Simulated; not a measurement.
## Run report: SiC, geometry relaxation (part 1 of 4)

The run: geometry relaxation of SiC (slab, 40 atoms in the cell). Method and program: DFT PBE, scalar-relativistic, plane waves, PAW, no spin polarisation.

The structure derives from an entry of the Crystallography Open Database. The input holds or restrains some coordinates. It belongs to a series of runs on one base structure; here: clean slab, lower half held.

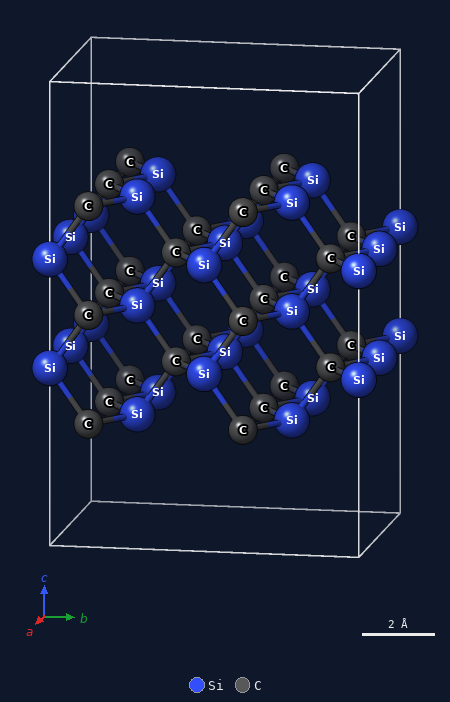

*The input geometry (ball-and-stick view of the cell of the calculation, with the vacuum cut short, seen slightly off an axis). An atom can appear more than once, as a periodic image.*

Near neighbours in the periodic cell (some may lie outside the picture): Si has 3 C at 1.90 Å; C has 3 Si at 1.90 Å; Si has 4 C at 1.90 Å; C has 4 Si at 1.90 Å.

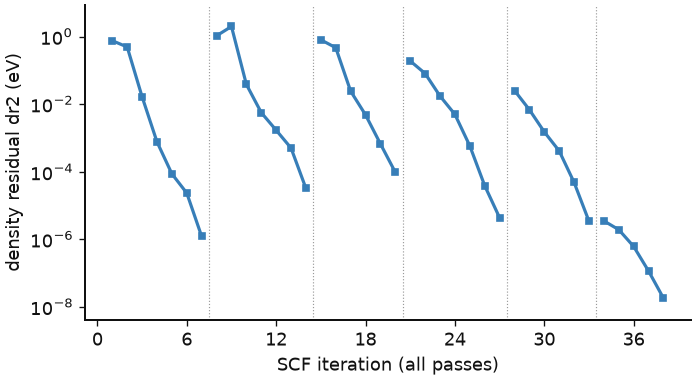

*Convergence of the self-consistent field: density residual dr2 against the SCF iteration. The dotted lines part the SCF passes of the relaxation: geometry steps, rejected trials and re-solves on a re-selected basis.*

The 6 passes take 5 to 7 iterations each, 38 in all.

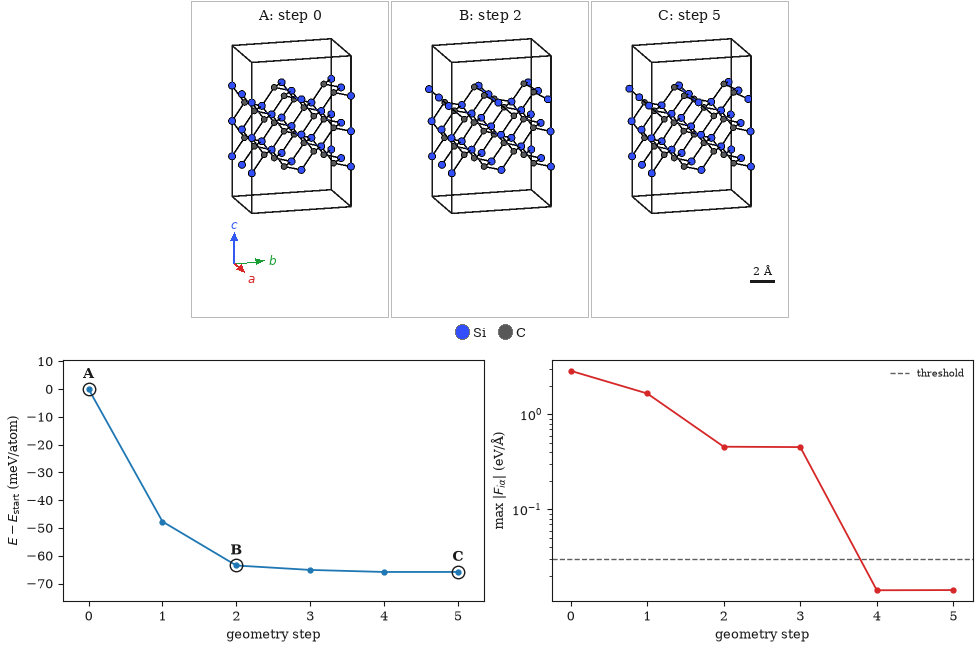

*Frames of the restrained relaxation (ball-and-stick view of the cell of the calculation, with the vacuum cut short (origin shifted), seen slightly off an axis) above the curves, on which the letters mark them (the first geometry is step 0 here and step 1 in the log).*

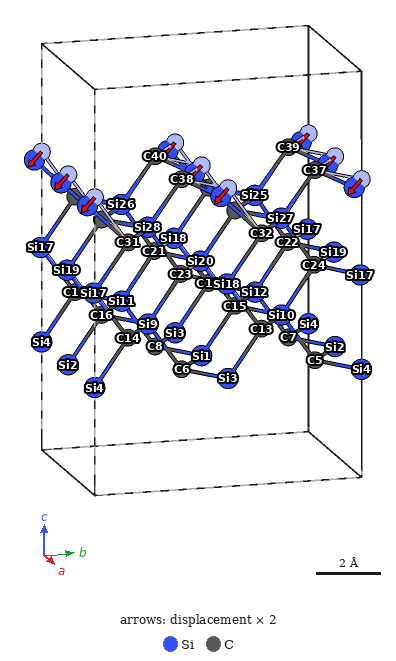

*Start (faint) and end (solid) with the displacements as red arrows, magnified 2 times (ball-and-stick view of the cell of the calculation, with the vacuum cut short (origin shifted), seen slightly off an axis).*

After 5 geometry steps the energy has fallen by 65.8 meV per atom. The largest force component left free by the constraints goes from 2.9 to 0.014 eV/Å. The largest moves, 0.35 Å, are those of Si33, Si34, Si35 and Si36. By element the largest moves are Si 0.35 Å, C 0.03 Å. The lattice vectors keep their values. Among the contacts that change: Si33–C38 1.896 → 1.784 Å, Si17–C31 1.896 → 1.945 Å, C29–Si34 1.896 → 1.858 Å, Si25–C39 1.896 → 1.866 Å. Among the angles that change: Si20–C30–Si33 109.5° → 98.0°, Si34–C37–Si36 109.5° → 120.4°, C37–Si34–C39 109.5° → 120.4°. (Atoms are counted from 1 in the order of the input.)

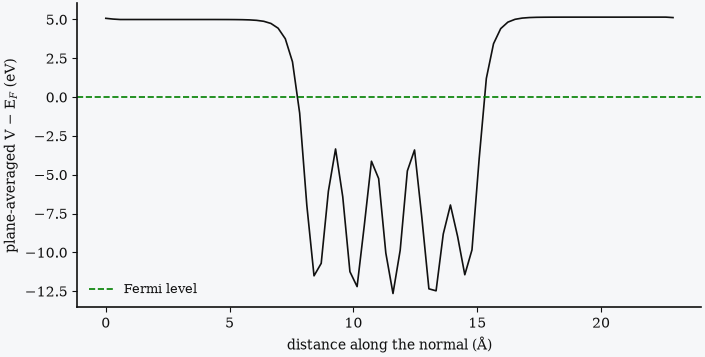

*Plane average of the electrostatic potential energy of an electron across the cell, from the Fermi level.*

The vacuum level lies 5.15 eV above the Fermi level on the upper side and 5.00 eV on the lower.

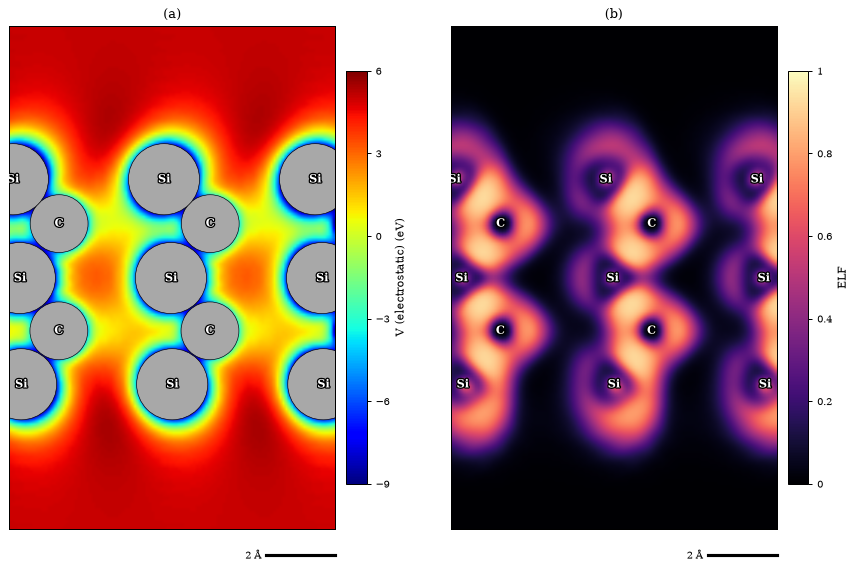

*(a) electrostatic potential energy of an electron; (b) ELF on the (100) plane of the calculation cell, a cut from vacuum to vacuum. Grey discs, where drawn, cover atomic cores.*

The section cuts through Si and C sites. Si–C (1.86 Å): the ELF peaks at about 0.90 between the atoms (a covalent bond). Si–C (1.94 Å): the ELF peaks at about 0.90 between the atoms (a covalent bond). The plotted fields are those of the smooth pseudo-waves, so they aren't physical inside the PAW spheres.

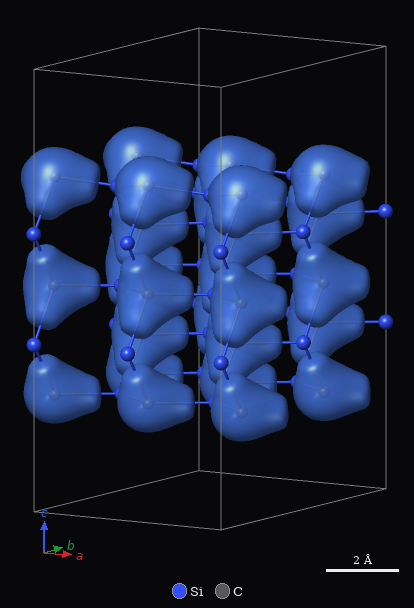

*Isosurface of the valence electron density at 0.5 e/Å³ (blue), seen at an oblique angle. Sticks mark near contacts.*

At this value the density breaks into separate islands; it holds about 50 % of the electrons treated as valence. On the grid the lowest density along these lines, outside the cores, is 0.84 e/Å³ (Si–C, 1.78 Å), 0.72 e/Å³ (Si–C, 1.86 Å), 0.68 e/Å³ (Si–C, 1.90 Å) and 0.62 e/Å³ (Si–C, 1.94 Å).

The input that produced these results follows, with the program's output.

The input
```yaml
crystal:
  lattice:
    - [6.1938710141, 0.0, 0.0]
    - [0.0, 8.7594563917, 0.0]
    - [0.0, 0.0, 23.1938710141]
  atoms:
    - { symbol: Si, position: [0.25, 0.75, 0.3664761262] }
    - { symbol: Si, position: [0.25, 0.25, 0.3664761262] }
    - { symbol: Si, position: [0.75, 0.75, 0.3664761262] }
    - { symbol: Si, position: [0.75, 0.25, 0.3664761262] }
    - { symbol: C, position: [0.5, 0.125, 0.3664761262] }
    - { symbol: C, position: [0.5, 0.625, 0.3664761262] }
    - { symbol: C, position: [0.0, 0.125, 0.3664761262] }
    - { symbol: C, position: [0.0, 0.625, 0.3664761262] }
    - { symbol: Si, position: [0.5, 0.5, 0.4332380631] }
    - { symbol: Si, position: [0.5, 0.0, 0.4332380631] }
    - { symbol: Si, position: [0.0, 0.5, 0.4332380631] }
    - { symbol: Si, position: [0.0, 0.0, 0.4332380631] }
    - { symbol: C, position: [0.75, 0.875, 0.4332380631] }
    - { symbol: C, position: [0.75, 0.375, 0.4332380631] }
    - { symbol: C, position: [0.25, 0.875, 0.4332380631] }
    - { symbol: C, position: [0.25, 0.375, 0.4332380631] }
    - { symbol: Si, position: [0.75, 0.25, 0.5] }
    - { symbol: Si, position: [0.75, 0.75, 0.5] }
    - { symbol: Si, position: [0.25, 0.25, 0.5] }
    - { symbol: Si, position: [0.25, 0.75, 0.5] }
    - { symbol: C, position: [0.0, 0.625, 0.5] }
    - { symbol: C, position: [0.0, 0.125, 0.5] }
    - { symbol: C, position: [0.5, 0.625, 0.5] }
    - { symbol: C, position: [0.5, 0.125, 0.5] }
    - { symbol: Si, position: [0.0, 0.0, 0.5667619369] }
    - { symbol: Si, position: [0.0, 0.5, 0.5667619369] }
    - { symbol: Si, position: [0.5, 0.0, 0.5667619369] }
    - { symbol: Si, position: [0.5, 0.5, 0.5667619369] }
    - { symbol: C, position: [0.25, 0.375, 0.5667619369] }
    - { symbol: C, position: [0.25, 0.875, 0.5667619369] }
    - { symbol: C, position: [0.75, 0.375, 0.5667619369] }
    - { symbol: C, position: [0.75, 0.875, 0.5667619369] }
    - { symbol: Si, position: [0.25, 0.75, 0.6335238738] }
    - { symbol: Si, position: [0.25, 0.25, 0.6335238738] }
    - { symbol: Si, position: [0.75, 0.75, 0.6335238738] }
    - { symbol: Si, position: [0.75, 0.25, 0.6335238738] }
    - { symbol: C, position: [0.5, 0.125, 0.6335238738] }
    - { symbol: C, position: [0.5, 0.625, 0.6335238738] }
    - { symbol: C, position: [0.0, 0.125, 0.6335238738] }
    - { symbol: C, position: [0.0, 0.625, 0.6335238738] }
basis:
  ecutwfc: 420
kpoints:
  mp_grid: { grid: [5, 3, 1] }
hamiltonian:
  xc: pbe
scf:
  occupations: { method: gaussian, width: 0.05 }
output:
  forces: true
  eigenvalues: true
  write_density: true
  write_potential: true
  elf: true
  volumetric_format: npy
relax:
  adjacent_minimum: "off"
  f_tol: 0.03
  max_steps: 70
  constraints: [{ sites: [0, 1, 2, 3, 4, 5, 6, 7, 8, 9, 10, 11, 12, 13, 14, 15] }]
efield:
  axis: 3
  dipole_correction: true
  ramp_width: 0.04
```

Launch command:
```bash
dft run input.yaml --threads 4 --pin off --max-ram 12288MiB --backend cpu --events-out ev --progress --plain --runs-dir out
```

Log
```
Engine: dft, x86_64-unknown-linux-gnu
Pseudopotentials: kind: paw
Pseudopotential: Si, paw, valence charge 4, recommended cutoff 420 eV (normal), Si.paw
Pseudopotential: C, paw, valence charge 4, recommended cutoff 420 eV (normal), C.paw
Functional definition: PBE
  parameter kappa = 0.804
  parameter beta = 0.06672455060314922
  exchange = pbe_x(kappa = kappa, mu = beta*pi^2/3)
  correlation = pbe_c(beta = beta)
Crystal: 40 atoms, lattice volume = 1258.382 Å³
Basis set: ecut = 420 eV, 24617 PW (Γ), exchange–correlation on 90×120×320 points (8 copies of the dense FFT grid, shifted against one another)
Bands: 120, of which v1, the nominal top of the filled ones, is band 80 counted from 1 (79 counted from 0)
Symmetry: 8 space group operations
k-points: 6 of 15 (time reversal used)
Non-local potential: Si, projectors of the file, l = 0: 2, l = 1: 2, l = 2: 2
Non-local potential: C, projectors of the file, l = 0: 2, l = 1: 2, l = 2: 1
PAW form: soft (Blöchl's): semilocal exchange-correlation on the pseudo side does not see the compensation charge
PAW one-centre angular grid: Si, 110 points (default); XC on 64 Gauss nodes
PAW one-centre angular grid: C, 110 points (default); XC on 64 Gauss nodes
Initial density: superposition of atomic densities (neutral atoms: chi_scale 0, normalization atom), corrected by the library's trained network
Initial wavefunctions: pseudopotential atomic-orbital guess
Functional: x = pbe(κ = 0.804, μ = 0.2195149727645171), c = pbe(β = 0.06672455060314922)
SCF iter   1: F=—  HF=-17718.227490 eV  |F-HF|=—  |Δ(HF+E_count)|=         —  Δρ=5.54e-3  dr2=7.58e-1  ethr=1.77e-3  p=0.000 e·Å  D=5.78e-14 V/Å  ΔV_dip=-0.00 eV  dr2_dipole=5.12e-7  V_vac-E_F(+/−)=4.96/4.96 eV  ⟨swp⟩=9.5  Hψ=4359  notcnv=0  defer=99
efield: sawtooth ramp at fractional position 0.9800 (placed from the atoms, in the widest stretch of the axis that holds none; the zero of the levels goes with the place), width 0.0400; the density the first Hamiltonian is built on has a dipole p = 0.000 e·Å; the dipole correction subtracts the counter field D = 5.78e-14 V/Å, which shifts the + side's vacuum level by -0.00 eV against the − side's; the planar-averaged density in the ramp window peaks in size at 9.1e-6 e/Å³
preconditioner: auto → LDOS  [insulator: Δε(μ)=0.064 eV  Ē_g=10.344 eV  σ=0.050 eV  W_gap=0.61  n_scr=148 (ndim 8)  ℏωp=13.2 eV  f_vac=0.565  D(μ)=7.28/eV (n_scr^D=18)  ε∞_Penn≈2.6  β→1.0]
SCF iter   2: F=—  HF=-17718.195496 eV  |F-HF|=—  |Δ(HF+E_count)|=   3.20e-2  Δρ=4.42e-3  dr2=4.94e-1  ethr=4.74e-4  p=-0.000 e·Å  D=-1.58e-5 V/Å  ΔV_dip=0.00 eV  dr2_dipole=2.36e-6  V_vac-E_F(+/−)=4.86/4.86 eV  ⟨swp⟩=3.3  Hψ=1246  notcnv=0  defer=191
SCF iter   3: F=—  HF=-17718.135025 eV  |F-HF|=—  |Δ(HF+E_count)|=   6.05e-2  Δρ=8.49e-4  dr2=1.66e-2  ethr=3.09e-4  p=-0.000 e·Å  D=-6.21e-6 V/Å  ΔV_dip=0.00 eV  dr2_dipole=1.99e-7  V_vac-E_F(+/−)=4.94/4.94 eV  ⟨swp⟩=2.0  Hψ=879  notcnv=0  defer=191
SCF iter   4: F=—  HF=-17718.134063 eV  |F-HF|=—  |Δ(HF+E_count)|=   9.62e-4  Δρ=1.69e-4  dr2=7.68e-4  ethr=1.04e-5  p=-0.000 e·Å  D=-5.39e-7 V/Å  ΔV_dip=0.00 eV  dr2_dipole=1.01e-9  V_vac-E_F(+/−)=4.95/4.95 eV  ⟨swp⟩=2.0  Hψ=1127  notcnv=0  defer=191
SCF iter   5: F=—  HF=-17718.134052 eV  |F-HF|=—  |Δ(HF+E_count)|=   1.04e-5  Δρ=7.48e-5  dr2=8.69e-5  ethr=4.80e-7  p=-0.000 e·Å  D=-1.85e-6 V/Å  ΔV_dip=0.00 eV  dr2_dipole=9.54e-9  V_vac-E_F(+/−)=4.96/4.96 eV  ⟨swp⟩=2.0  Hψ=982  notcnv=0  defer=191
SCF iter   6: F=—  HF=-17718.134068 eV  |F-HF|=—  |Δ(HF+E_count)|=   1.58e-5  Δρ=3.27e-5  dr2=2.34e-5  ethr=1.41e-8  p=-0.000 e·Å  D=-7.60e-7 V/Å  ΔV_dip=0.00 eV  dr2_dipole=1.71e-9  V_vac-E_F(+/−)=4.97/4.97 eV  ⟨swp⟩=38.8  Hψ=11396  notcnv=0
SCF iter   7: F=-17718.134072 eV  HF=-17718.134070 eV  |F-HF|=1.97e-6  |Δ(HF+E_count)|=   2.26e-6  Δρ=9.40e-6  dr2=1.22e-6  ethr=1.41e-8  p=-0.000 e·Å  D=-4.85e-7 V/Å  ΔV_dip=0.00 eV  dr2_dipole=7.37e-10  V_vac-E_F(+/−)=4.97/4.97 eV  ⟨swp⟩=20.3  Hψ=7208  notcnv=0
SCF 1 converged in 7 iterations: F = -17718.134072 eV  dr2 = 1.22e-6
  greatest PAW one-centre occupation: 0.651 electrons in one spin orbital (limit 2), on the C atom at site 7 (counted from 0), in its partial waves of l = 0
relax step   1: F+E_penalty+E_count = -17718.13407231 eV  Δ(F+E_penalty+E_count) = +0.000e0 eV  max|allowed force component| = 2.877e0 eV/Å  Δτ_max = 0.0000 Å  (7 SCF iters, dr2 threshold 2.25e-5 eV, accepted)
Initial density: handed on by an earlier stage of this run
Initial wavefunctions: those handed on with the density
iter 1 solved again at ethr=6.63e-4 eV; its pass at ethr=3.10e-3 eV (dr2=1.06e0 eV) is discarded
SCF iter   1: F=—  HF=-17720.285489 eV  |F-HF|=—  |Δ(HF+E_count)|=         —  Δρ=7.49e-3  dr2=1.06e0  ethr=6.63e-4  p=-0.000 e·Å  D=-4.89e-7 V/Å  ΔV_dip=0.00 eV  dr2_dipole=1.76e-3  V_vac-E_F(+/−)=5.03/5.03 eV  ⟨swp⟩=1.3  Hψ=2634  notcnv=0  defer=188
efield: sawtooth ramp at fractional position 0.9800 (handed on by an earlier solve), width 0.0400; the density the first Hamiltonian is built on has a dipole p = -0.000 e·Å; the dipole correction subtracts the counter field D = -4.89e-7 V/Å, which shifts the + side's vacuum level by +0.00 eV against the − side's; the planar-averaged density in the ramp window peaks in size at 8.5e-8 e/Å³
preconditioner: auto → LDOS  [insulator: Δε(μ)=0.086 eV  Ē_g=10.445 eV  σ=0.050 eV  W_gap=0.75  n_scr=148 (ndim 8)  ℏωp=13.2 eV  f_vac=0.570  D(μ)=2.43/eV (n_scr^D=4)  ε∞_Penn≈2.6  β→1.0]
SCF iter   2: F=—  HF=-17720.406134 eV  |F-HF|=—  |Δ(HF+E_count)|=   1.21e-1  Δρ=7.97e-3  dr2=2.00e0  ethr=6.61e-4  p=0.078 e·Å  D=1.12e-2 V/Å  ΔV_dip=-0.26 eV  dr2_dipole=2.45e-1  V_vac-E_F(+/−)=4.74/5.00 eV  ⟨swp⟩=4.0  Hψ=1373  notcnv=0  defer=188
SCF iter   3: F=—  HF=-17720.044989 eV  |F-HF|=—  |Δ(HF+E_count)|=   3.61e-1  Δρ=1.02e-3  dr2=3.85e-2  ethr=6.61e-4  p=0.004 e·Å  D=6.15e-4 V/Å  ΔV_dip=-0.01 eV  dr2_dipole=1.02e-2  V_vac-E_F(+/−)=4.99/5.01 eV  ⟨swp⟩=3.0  Hψ=1256  notcnv=0  defer=187
SCF iter   4: F=—  HF=-17720.042390 eV  |F-HF|=—  |Δ(HF+E_count)|=   2.60e-3  Δρ=3.47e-4  dr2=5.64e-3  ethr=2.41e-5  p=-0.013 e·Å  D=-1.91e-3 V/Å  ΔV_dip=0.04 eV  dr2_dipole=1.38e-3  V_vac-E_F(+/−)=5.05/5.01 eV  ⟨swp⟩=2.0  Hψ=991  notcnv=0  defer=187
SCF iter   5: F=—  HF=-17720.041724 eV  |F-HF|=—  |Δ(HF+E_count)|=   6.66e-4  Δρ=1.52e-4  dr2=1.70e-3  ethr=3.52e-6  p=-0.017 e·Å  D=-2.43e-3 V/Å  ΔV_dip=0.06 eV  dr2_dipole=6.88e-4  V_vac-E_F(+/−)=5.06/5.00 eV  ⟨swp⟩=2.0  Hψ=937  notcnv=0  defer=187
SCF iter   6: F=—  HF=-17720.041682 eV  |F-HF|=—  |Δ(HF+E_count)|=   4.21e-5  Δρ=9.98e-5  dr2=5.03e-4  ethr=1.06e-6  p=-0.020 e·Å  D=-2.86e-3 V/Å  ΔV_dip=0.07 eV  dr2_dipole=1.48e-4  V_vac-E_F(+/−)=5.07/5.00 eV  ⟨swp⟩=2.3  Hψ=927  notcnv=0  defer=187
SCF iter   7: F=-17720.041645 eV  HF=-17720.041658 eV  |F-HF|=1.27e-5  |Δ(HF+E_count)|=   2.42e-5  Δρ=3.74e-5  dr2=3.21e-5  ethr=6.25e-8  p=-0.022 e·Å  D=-3.10e-3 V/Å  ΔV_dip=0.07 eV  dr2_dipole=3.12e-6  V_vac-E_F(+/−)=5.07/5.00 eV  ⟨swp⟩=30.3  Hψ=9798  notcnv=0
SCF 2 converged in 7 iterations: F = -17720.041645 eV  dr2 = 3.21e-5
  greatest PAW one-centre occupation: 0.655 electrons in one spin orbital (limit 2), on the C atom at site 39 (counted from 0), in its partial waves of l = 0
relax step   2: F+E_penalty+E_count = -17720.04164506 eV  Δ(F+E_penalty+E_count) = -1.908e0 eV  max|allowed force component| = 1.662e0 eV/Å  Δτ_max = 0.1979 Å  (7 SCF iters, dr2 threshold 1.00e-4 eV, accepted)
iter 1 solved again at ethr=5.34e-4 eV; its pass at ethr=3.10e-3 eV (dr2=8.54e-1 eV) is discarded
```

Time and hardware: a run of the PBE relaxation behind this (40 atoms in its input) took 62 s of wall time on 4 threads of AMD EPYC 9R45 (Zen 5), with a peak memory of 3.2 GiB. The host was shared, so the time is rough. The program was a development build.
